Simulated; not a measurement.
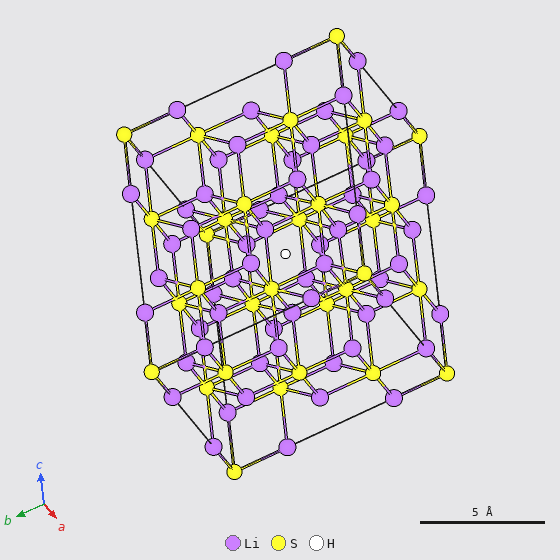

Ball-and-stick drawing of the structure, looking from a general direction. The supercell is outlined; an atom on or near a face, edge or corner is repeated at each equivalent position. The host is Li2S, in a cell of 48 sites, and the cell is neutral.

Name the defect and give its surroundings.

Answer. An interstitial hydrogen atom. It has no bonds drawn to it.

Results below were computed with an electronic-structure code, DFT PBEsol, scalar-relativistic, plane waves, PAW; the settings were cutoff 420 eV, 2×2×2 k-mesh, Gaussian smearing of 0.01 eV, collinear spins.

Is the defect magnetic?

Answer. Yes, a net moment of 1.0 μB per cell in this solution.

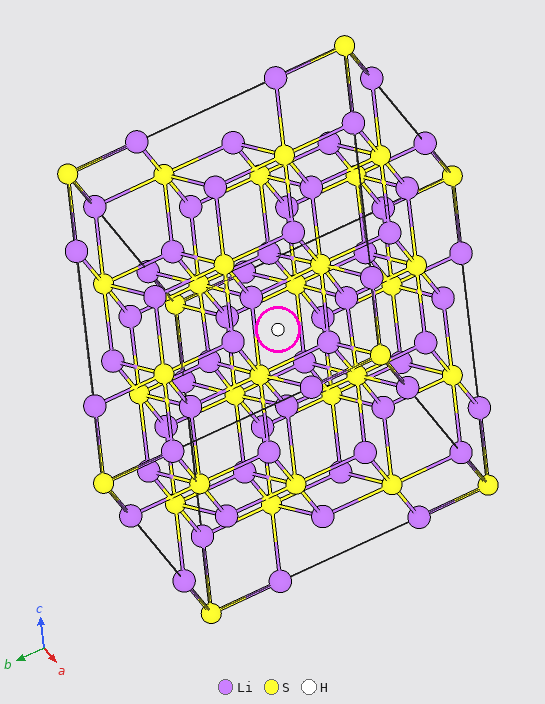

The same cell with a ring at the defect's site.

The atoms were relaxed in the host's cell with DFT PBEsol, scalar-relativistic, plane waves, PAW.

Time and hardware: the PBEsol relaxation behind this (49 atoms in its input) took 75 s of wall time on 4 threads of Arm Neoverse V2, with a peak memory of 2.3 GiB. The machine was shared, so the time is rough. The program was a development build.
